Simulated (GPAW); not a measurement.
# K2Se (Fm-3m) in GPAW: convergence with smearing width (eV)

Aim: find how far smearing width (eV) must go before the results for K2Se settle, at RPBE. This setting moves, with any that are tied to it; all else stays.

All numbers are computed with GPAW 26.7.0; they aren't measurements. Logs are shortened: lines on timing, memory, paths and dates and some standing lists are left out, and cuts for length are marked. The log counts tension as positive stress, the text compression.

### 1 The crystal as given

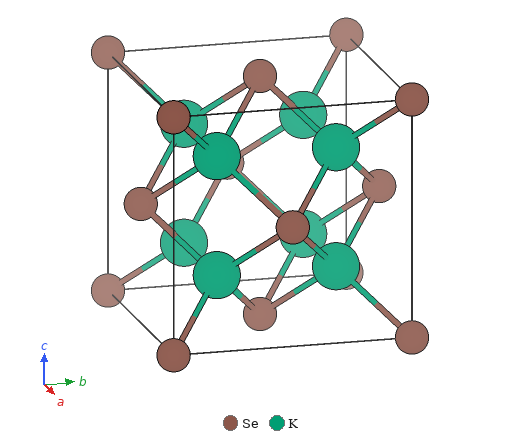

The structure, seen slightly off an axis (selenium brown, potassium teal).

### 2 With smearing width (eV) 0.5

The input, run.py:

```python
from ase import Atoms
from ase.dft.bandgap import bandgap
from ase.io import write
from ase.units import GPa
from gpaw import GPAW, PW

atoms = Atoms(['Se', 'K', 'K'],
              cell=[[0.0, 3.838, 3.838],
                    [3.838, 0.0, 3.838],
                    [3.838, 3.838, 0.0]],
              scaled_positions=[[0.0, 0.0, 0.0],
                                [0.75, 0.75, 0.75],
                                [0.25, 0.25, 0.25]],
              pbc=True)

calc = GPAW(mode=PW(600),
            xc='RPBE',
            kpts={'size': (6, 6, 6), 'gamma': True},
            occupations={'name': 'methfessel-paxton', 'width': 0.5, 'order': 1},
            nbands=22,
            convergence={'density': 1e-05, 'energy': 1e-05},
            maxiter=100,
            txt='gpaw.txt')
atoms.calc = calc
energy = atoms.get_potential_energy()
forces = atoms.get_forces()
stress = atoms.get_stress()
calc.write('gs.gpw')
write('result.traj', atoms)
print(f'Energy: {energy:.6f} eV')
print('Forces (eV/A):')
print(forces.round(4))
print('Stress (GPa):', (stress / GPa).round(3))
print('Fermi level:', round(calc.get_fermi_level(), 4), 'eV')
print(f'Gap: {bandgap(calc)[0]:.4f} eV, direct: {bandgap(calc, direct=True)[0]:.4f} eV')
```

Potentials or basis: the program's PAW data sets (release 1.2.1) made for this functional, pw.

Launch:

```bash
$ OMP_NUM_THREADS=1 python run.py
```

gpaw.txt:

```text
__  _  _
 | _ |_)|_||  |
 |__||  | ||/\| - 26.7.0

Input parameters:
  mode=PW(ecut=600.0),
  convergence={'density': 1e-05, 'energy': 1e-05},
  kpts=MonkhorstPack(size=(6, 6, 6), gamma=True),
  maxiter=100,
  nbands=22,
  occupations=Occupations(name='methfessel-paxton', width=0.5, order=1),
  xc=XC(name='RPBE')

Diagonalizing LCAO Hamiltonian
Converting LCAO to pw mode

                         K

             K

       Se

Atoms  # Å, Bohr magnetons
|   | symbol |        x |        y |        z |    initial magnetic moments |
|---|--------|----------|----------|----------|-----------------------------|
| 0 |     Se | 0.000000 | 0.000000 | 0.000000 | ( 0.0000,  0.0000,  0.0000) |
| 1 |      K | 5.757000 | 5.757000 | 5.757000 | ( 0.0000,  0.0000,  0.0000) |
| 2 |      K | 1.919000 | 1.919000 | 1.919000 | ( 0.0000,  0.0000,  0.0000) |

Unit cell  # Å
| periodic |        x |        y |        z |  lengths |    angles |
|----------|----------|----------|----------|----------|-----------|
|      yes | 0.000000 | 3.838000 | 3.838000 | 5.427752 | 60.000000 |
|      yes | 3.838000 | 0.000000 | 3.838000 | 5.427752 | 60.000000 |
|      yes | 3.838000 | 3.838000 | 0.000000 | 5.427752 | 60.000000 |

Number of symmetries: 48
Symmetry operations  # r_c * U_cc + t_c -> r_c
|    | kind |            matrix            |
|----|------|------------------------------|
|  0 |  σ   |  1, 0, 0,  1, 0,-1,  1,-1, 0 |
|  1 |  C2  |  1, 0, 0,  1,-1, 0,  1, 0,-1 |
|  2 |  E   |  1, 0, 0,  0, 1, 0,  0, 0, 1 |
|  3 |  σ   |  1, 0, 0,  0, 0, 1,  0, 1, 0 |
|  4 |  C4  |  1, 0,-1,  1, 0, 0,  1,-1, 0 |
|  5 |  S6  |  1, 0,-1,  1,-1, 0,  1, 0, 0 |
|  6 |  σ   |  1, 0,-1,  0, 1,-1,  0, 0,-1 |
|  7 |  C3  |  1, 0,-1,  0, 0,-1,  0, 1,-1 |
|  8 |  S6  |  1,-1, 0,  1, 0, 0,  1, 0,-1 |
|  9 |  C4  |  1,-1, 0,  1, 0,-1,  1, 0, 0 |
| 10 |  C3  |  1,-1, 0,  0,-1, 1,  0,-1, 0 |
| 11 |  σ   |  1,-1, 0,  0,-1, 0,  0,-1, 1 |
| 12 |  σ   |  0, 1, 0,  1, 0, 0,  0, 0, 1 |
| 13 |  C4  |  0, 1, 0,  0, 1,-1, -1, 1, 0 |
| 14 |  C3  |  0, 1, 0,  0, 0, 1,  1, 0, 0 |
| 15 |  S6  |  0, 1, 0, -1, 1, 0,  0, 1,-1 |
| 16 |  C2  |  0, 1,-1,  1, 0,-1,  0, 0,-1 |
| 17 |  σ   |  0, 1,-1,  0, 1, 0, -1, 1, 0 |
| 18 |  S4  |  0, 1,-1,  0, 0,-1,  1, 0,-1 |
| 19 |  C4  |  0, 1,-1, -1, 1, 0,  0, 1, 0 |
| 20 |  C3  |  0, 0, 1,  1, 0, 0,  0, 1, 0 |
| 21 |  σ   |  0, 0, 1,  0, 1, 0,  1, 0, 0 |
| 22 |  S6  |  0, 0, 1,  0,-1, 1, -1, 0, 1 |
| 23 |  C4  |  0, 0, 1, -1, 0, 1,  0,-1, 1 |
| 24 |  S4  |  0, 0,-1,  1, 0,-1,  0, 1,-1 |
| 25 |  C3  |  0, 0,-1,  0, 1,-1,  1, 0,-1 |
| 26 |  C2  |  0, 0,-1,  0,-1, 0, -1, 0, 0 |
| 27 |  S6  |  0, 0,-1, -1, 0, 0,  0,-1, 0 |
| 28 |  S4  |  0,-1, 1,  1,-1, 0,  0,-1, 0 |
| 29 |  C4  |  0,-1, 1,  0, 0, 1, -1, 0, 1 |
| 30 |  C2  |  0,-1, 1,  0,-1, 0,  1,-1, 0 |
| 31 |  σ   |  0,-1, 1, -1, 0, 1,  0, 0, 1 |
| 32 |  C3  |  0,-1, 0,  1,-1, 0,  0,-1, 1 |
| 33 |  S6  |  0,-1, 0,  0, 0,-1, -1, 0, 0 |
| 34 |  S4  |  0,-1, 0,  0,-1, 1,  1,-1, 0 |
| 35 |  C2  |  0,-1, 0, -1, 0, 0,  0, 0,-1 |
| 36 |  C2  | -1, 1, 0,  0, 1, 0,  0, 1,-1 |
| 37 |  S6  | -1, 1, 0,  0, 1,-1,  0, 1, 0 |
| 38 |  S4  | -1, 1, 0, -1, 0, 1, -1, 0, 0 |
| 39 |  C3  | -1, 1, 0, -1, 0, 0, -1, 0, 1 |
| 40 |  S6  | -1, 0, 1,  0, 0, 1,  0,-1, 1 |
| 41 |  C2  | -1, 0, 1,  0,-1, 1,  0, 0, 1 |
| 42 |  C3  | -1, 0, 1, -1, 1, 0, -1, 0, 0 |
| 43 |  S4  | -1, 0, 1, -1, 0, 0, -1, 1, 0 |
| 44 |  C2  | -1, 0, 0,  0, 0,-1,  0,-1, 0 |
| 45 |  i   | -1, 0, 0,  0,-1, 0,  0, 0,-1 |
| 46 |  σ   | -1, 0, 0, -1, 1, 0, -1, 0, 1 |
| 47 |  C2  | -1, 0, 0, -1, 0, 1, -1, 1, 0 |

BZ-sampling:
  Number of BZ points: 216
  Number of IBZ points: 16

  Monkhorst-Pack size: [6, 6, 6]
  Monkhorst-Pack shift: [0.08333333333333333, 0.08333333333333333, 0.08333333333333333]

K-points  # in reciprocal-cell coordinates
|     |                                coordinates |     weight |
|-----|--------------------------------------------|------------|
|   0 | (  0.00000000,   0.00000000,   0.00000000) | 0.00462963 |
|   1 | (  0.16666667,   0.16666667,   0.00000000) | 0.02777778 |
|   2 | (  0.16666667,   0.16666667,   0.16666667) | 0.03703704 |
|   3 | (  0.33333333,   0.16666667,   0.16666667) | 0.05555556 |
|   4 | (  0.33333333,   0.33333333,  -0.33333333) | 0.05555556 |
|   5 | (  0.33333333,   0.33333333,   0.00000000) | 0.02777778 |
|   6 | (  0.33333333,   0.33333333,   0.16666667) | 0.11111111 |
|   7 | (  0.33333333,   0.33333333,   0.33333333) | 0.03703704 |
|   8 | (  0.50000000,   0.33333333,  -0.33333333) | 0.11111111 |
|   9 | (  0.50000000,   0.33333333,  -0.16666667) | 0.05555556 |
| ... |                                            |            |
|  15 | (  0.50000000,   0.50000000,   0.50000000) | 0.01851852 |

Plane wave coefficients: 3812
Cutoff: 600.0 eV

Spin-components: 1 (collinear spins)
Bands:           22
Projectors:      15
Spin-degeneracy: 2
Datatype:        complex128

Parallelization:
  kpt:    1
  domain: 1
  band:   1

Density:
  Valence electrons: 24.0
  Components: 1
  Grid points: [32 32 32]
  Charge: 0.0  # |e|

Potential:
  Grid points: [32 32 32]

species:
  Se:
    name:    Selenium
    Z:       34.0
    valence: 6
    core:    28
    charge:  0.0  # [|e|]
    compensation charges:
      type: gauss
      rc: 0.27  # [Å]
      lmax: 2
    cutoffs:
      filter: 1.77  # [Å]
      core: 2.67  # [Å]
    projectors
    | kind |    occ | energy [eV] | rcut [Å] |
    |------|--------|-------------|----------|
    |   4s |  2.000 |     -17.221 |    0.847 |
    |   4p |  4.000 |      -6.481 |    1.005 |
    |    s |        |       9.991 |    0.847 |
    |    p |        |      20.730 |    1.005 |
    |    d |        |       0.000 |    0.847 |

    Using partial waves for Se as LCAO basis

  K:
    name:    Potassium
    Z:       19.0
    valence: 9
    core:    10
    charge:  0.0  # [|e|]
    compensation charges:
      type: gauss
      rc: 0.35  # [Å]
      lmax: 2
    cutoffs:
      filter: 1.91  # [Å]
      core: 1.27  # [Å]
    projectors
    | kind |    occ | energy [eV] | rcut [Å] |
    |------|--------|-------------|----------|
    |   3s |  2.000 |     -35.407 |    1.122 |
    |   4s |  1.000 |      -2.277 |    1.122 |
    |   3p |  6.000 |     -18.838 |    1.106 |
    |    p |        |       8.374 |    1.106 |
    |    d |        |       0.000 |    0.937 |

    Using partial waves for K as LCAO basis

Reference energy: -98883.229697  # eV

eigensolver:
  PPCG
  Converge bands: occupied
  niter=2

density mixing:
  MSR1-Mixer
  Pratt-step length: 0.05
  Maximum mixing coefficient: 0.75
  Old densities: 10
  SVD Regularization: 0.005
  Good broyden scale: 1.0
  Trust region scale: 1.0
  Backstep threshold: 4.0
  History deletion threshold: 6.0
  Fourier metric: weight=20.0, sigma=0.015

occupation numbers:
  Methfessel-Paxton:
    width: 0.5000  # eV
    order: 1

poisson solver:
  ecut: 4800.0  # eV

xc functional:
  name: RPBE with 2 nearest neighbor stencil

convergence criteria:
[... 6 lines left out ...]
|iter     | |      energy | eigst |  dens |
|---------|-|-------------|-------|-------|
|iter:   1| |   -9.582262 | -0.08 |       |
|iter:   2| |   -9.375488 | -2.18 | -1.08 |
|iter:   3| |   -8.613904 | -1.46 | -1.12 |
|iter:   4| |   -8.616859 | -2.74 | -1.55 |
|iter:   5| |   -8.624615 | -3.46 | -1.87 |
|iter:   6| |   -8.625728 | -4.69 | -2.53 |
|iter:   7| |   -8.625914 | -5.60 | -3.19 |
|iter:   8| |   -8.625958c| -6.08 | -3.65 |
|iter:   9| |   -8.625960c| -7.30 | -4.37 |
|iter:  10| |   -8.625961c| -7.77c| -4.78 |
|iter:  11| |   -8.625961c| -8.44c| -5.69c|

Converged in 11 steps
Energy contributions relative to reference atoms: (reference = -98883.229697)

Energy contributions:
  Kinetic:           4.985022
  Coulomb:          -1.935510
  Zero:             -1.420148
  External:          0.000000
  Xc:              -10.310881
  Entropy:           0.083333
  Spinorbit:         0.000000
  ----------------------------
  Free energy:      -8.598184
  Extrapolated:     -8.625961

dipole moment: (-28.199439, -28.199439, -28.199439)  # |e|*Ang

Fermi level: 1.750
Eigenvalues  # (at kpt = [0.000, 0.000, 0.000])
| band index |      eig [eV] | occ [0-2] |
|------------|---------------|-----------|
|          0 |       -28.033 |     2.000 |
|        ... |               |           |
|          4 |       -11.588 |     2.000 |
|          5 |       -11.418 |     2.000 |
|          6 |       -11.418 |     2.000 |
|          7 |       -11.418 |     2.000 |
|          8 |        -8.545 |     2.000 |
|          9 |         1.291 |     2.028 |
[... 8 lines left out ...]
|         18 |         9.289 |    -0.000 |
|         19 |         9.289 |    -0.000 |
|        ... |               |           |
|         21 |        11.018 |    -0.000 |

Gap: 2.409 eV
Transition (v -> c):
  (s=0, k=12, n=11, [0.50, 0.50, 0.00]) -> (s=0, k=0, n=12, [0.00, 0.00, 0.00])
Direct/indirect transitions are different
Direct gap: 2.537 eV
Transition at: (s=0, k=0, n=11, [0.00, 0.00, 0.00])

Forces  # eV/Ang
|        x |        y |        z |
|----------|----------|----------|
| -0.00000 |  0.00000 | -0.00000 |  # Se   0
|  0.00000 |  0.00000 | -0.00000 |  # K    1
|  0.00000 | -0.00000 |  0.00000 |  # K    2

Stress tensor  # eV/Ang^3
|         x |         y |         z |
|-----------|-----------|-----------|
| -0.009243 |  0.000000 |  0.000000 |
|  0.000000 | -0.009243 | -0.000000 |
|  0.000000 | -0.000000 | -0.009243 |

# Writing to gs.gpw (mode='')
```

Wall time 17 s (1 thread of Intel Xeon Platinum 8488C (Sapphire Rapids), shared host); peak memory 0.2 GiB.

What came out:

| Item | Value |
| --- | --- |
| Free energy | -8.5982 eV |
| Pressure | 1.5 GPa |
| Band gap on the k mesh | 2.41 eV, indirect (least direct gap 2.54 eV) |

### 3 With smearing width (eV) 0.3

run.py, as its differences from that of step 2:

```diff
@@ -18,3 +18,3 @@
             kpts={'size': (6, 6, 6), 'gamma': True},
-            occupations={'name': 'methfessel-paxton', 'width': 0.5, 'order': 1},
+            occupations={'name': 'methfessel-paxton', 'width': 0.3, 'order': 1},
             nbands=22,
```

Potentials or basis: the program's PAW data sets (release 1.2.1) made for this functional, pw.

Launch:

```bash
$ OMP_NUM_THREADS=1 python run.py
```

Run time: 18 s. Hardware: 1 thread of Intel Xeon Platinum 8488C (Sapphire Rapids), shared host; peak memory 0.2 GiB.

What came out:

```yaml
Free_energy: -8.6282 eV
Pressure: 1.5 GPa
Band_gap_on_the_k_mesh: 2.41 eV, indirect (least direct gap 2.54 eV)
```

### 4 With smearing width (eV) 0.2

run.py, as its differences from that of step 3:

```diff
@@ -18,3 +18,3 @@
             kpts={'size': (6, 6, 6), 'gamma': True},
-            occupations={'name': 'methfessel-paxton', 'width': 0.3, 'order': 1},
+            occupations={'name': 'methfessel-paxton', 'width': 0.2, 'order': 1},
             nbands=22,
```

Launch:

```bash
$ OMP_NUM_THREADS=1 python run.py
```

It took 16 s on 1 thread of Intel Xeon Platinum 8488C (Sapphire Rapids), shared host; peak memory 0.2 GiB.

It converged, with:

- Free energy: -8.6407 eV
- Pressure: 1.5 GPa
- Band gap on the k mesh: 2.41 eV, indirect (least direct gap 2.54 eV)

### 5 With smearing width (eV) 0.15

run.py, as its differences from that of step 4:

```diff
@@ -18,3 +18,3 @@
             kpts={'size': (6, 6, 6), 'gamma': True},
-            occupations={'name': 'methfessel-paxton', 'width': 0.2, 'order': 1},
+            occupations={'name': 'methfessel-paxton', 'width': 0.15, 'order': 1},
             nbands=22,
```

Launch:

```bash
$ OMP_NUM_THREADS=1 python run.py
```

Wall time 17 s (1 thread of Intel Xeon Platinum 8488C (Sapphire Rapids), shared host); peak memory 0.2 GiB.

Results (log left out):

```yaml
Free_energy: -8.6465 eV
Pressure: 1.5 GPa
Band_gap_on_the_k_mesh: 2.41 eV, indirect (least direct gap 2.53 eV)
```

### 6 With smearing width (eV) 0.1

run.py, as its differences from that of step 5:

```diff
@@ -18,3 +18,3 @@
             kpts={'size': (6, 6, 6), 'gamma': True},
-            occupations={'name': 'methfessel-paxton', 'width': 0.15, 'order': 1},
+            occupations={'name': 'methfessel-paxton', 'width': 0.1, 'order': 1},
             nbands=22,
```

Potentials or basis: the program's PAW data sets (release 1.2.1) made for this functional, pw.

Launch:

```bash
$ OMP_NUM_THREADS=1 python run.py
```

Run time: 17 s. Hardware: 1 thread of Intel Xeon Platinum 8488C (Sapphire Rapids), shared host; peak memory 0.2 GiB.

It converged, with:

```yaml
Free_energy: -8.6518 eV
Pressure: 1.5 GPa
Band_gap_on_the_k_mesh: 2.41 eV, indirect (least direct gap 2.53 eV)
```

### 7 With smearing width (eV) 0.05

run.py, as its differences from that of step 6:

```diff
@@ -18,3 +18,3 @@
             kpts={'size': (6, 6, 6), 'gamma': True},
-            occupations={'name': 'methfessel-paxton', 'width': 0.1, 'order': 1},
+            occupations={'name': 'methfessel-paxton', 'width': 0.05, 'order': 1},
             nbands=22,
```

Launch:

```bash
$ OMP_NUM_THREADS=1 python run.py
```

Run time: 17 s. Hardware: 1 thread of Intel Xeon Platinum 8488C (Sapphire Rapids), shared host; peak memory 0.2 GiB.

Results (log left out):

- Free energy: -8.6580 eV
- Pressure: 1.5 GPa
- Band gap on the k mesh: 2.41 eV, indirect (least direct gap 2.53 eV)

### 8 With smearing width (eV) 0.025

run.py, as its differences from that of step 7:

```diff
@@ -18,3 +18,3 @@
             kpts={'size': (6, 6, 6), 'gamma': True},
-            occupations={'name': 'methfessel-paxton', 'width': 0.05, 'order': 1},
+            occupations={'name': 'methfessel-paxton', 'width': 0.025, 'order': 1},
             nbands=22,
```

Launch:

```bash
$ OMP_NUM_THREADS=1 python run.py
```

Wall time 16 s (1 thread of Intel Xeon Platinum 8488C (Sapphire Rapids), shared host); peak memory 0.2 GiB.

The run converged. Its results:

```yaml
Free_energy: -8.6580 eV
Pressure: 1.5 GPa
Band_gap_on_the_k_mesh: 2.41 eV, indirect (least direct gap 2.53 eV)
```

### 9 With smearing width (eV) 0.01

run.py, as its differences from that of step 8:

```diff
@@ -18,3 +18,3 @@
             kpts={'size': (6, 6, 6), 'gamma': True},
-            occupations={'name': 'methfessel-paxton', 'width': 0.025, 'order': 1},
+            occupations={'name': 'methfessel-paxton', 'width': 0.01, 'order': 1},
             nbands=22,
```

Potentials or basis: the program's PAW data sets (release 1.2.1) made for this functional, pw.

Launch:

```bash
$ OMP_NUM_THREADS=1 python run.py
```

It took 16 s on 1 thread of Intel Xeon Platinum 8488C (Sapphire Rapids), shared host; peak memory 0.2 GiB.

The run converged. Its results:

```yaml
Free_energy: -8.6580 eV
Pressure: 1.5 GPa
Band_gap_on_the_k_mesh: 2.41 eV, indirect (least direct gap 2.53 eV)
```

### 10 Result

```
smearing width (eV)  energy less the tightest run, at zero smearing (meV/atom)  SCF cycles  CPU time (s)  peak memory (GiB)
                0.5                                                      10.68          11            17                0.2
                0.3                                                       5.53          11            18                0.2
                0.2                                                       3.10          11            16                0.2
               0.15                                                       1.94          11            17                0.2
                0.1                                                       1.00          11            17                0.2
               0.05                                                       0.00          11            17                0.2
              0.025                                                       0.00          11            16                0.2
               0.01                                                       0.00          11            16                0.2
```

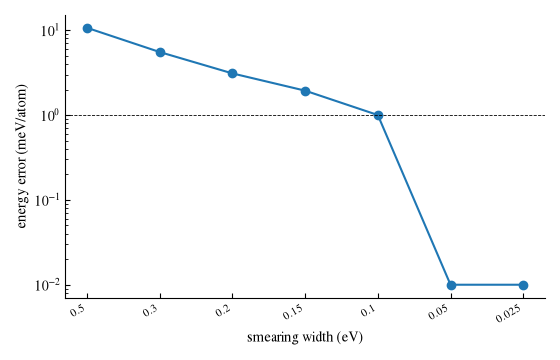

Size of the energy error against the tightest run, which is left out; errors under 0.01 meV/atom are drawn at 0.01, and the dashed line marks 1 meV/atom.

Against the tightest run, the energy stays within 1 meV/atom from 0.05 on. The tightest run that finished is the yardstick and may itself not be fully converged.

Caveats: this smearing can pin the Fermi level at a band edge.
